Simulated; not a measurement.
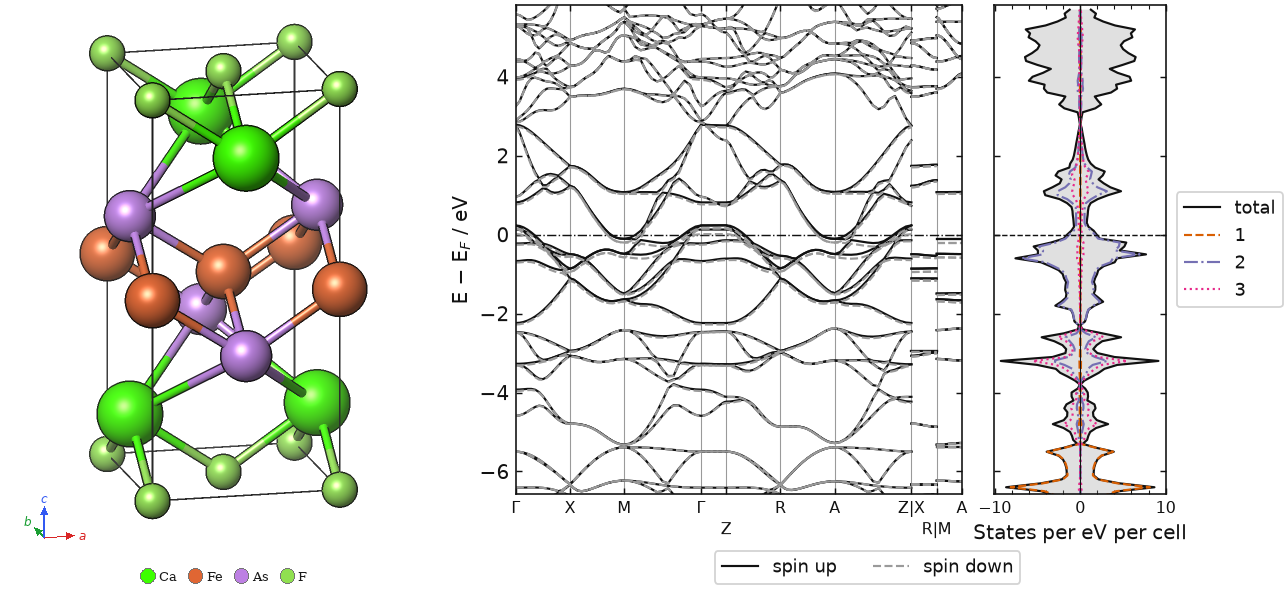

Band structure and density of states, beside the structure. Energies are counted from the Fermi level. The partial curves are projected on Löwdin-orthogonalised atomic shells; they sum to less than the total at higher energies, where shells without a projector contribute. Spin-down states are drawn negative.

System: CaFeAsF, space group P4/nmm, 8 atoms in the cell; a = 3.89 Å, b = 3.89 Å, c = 8.35 Å, α = 90.00°, β = 90.00°, γ = 90.00°.

Computed with an electronic-structure code: DFT PBE, scalar-relativistic, plane waves, PAW, spin-polarised, 10×10×4 k mesh, 420 eV cutoff.

### Assign each number in the legend. The candidates: As 4p, F 2p, Fe 3d.

1 is F 2p; 2 is Fe 3d; 3 is As 4p.

### Metal, semiconductor or insulator?

A metal: bands cross the Fermi level along this path.

Time and hardware: the run behind this (8 atoms in its input, 3 SCF iterations) took 1.9 min of wall time on 2 threads of AMD EPYC 7B13 (Zen 3), with a peak memory of 1.3 GiB. The host was shared, so the time is rough. The program was a development build.
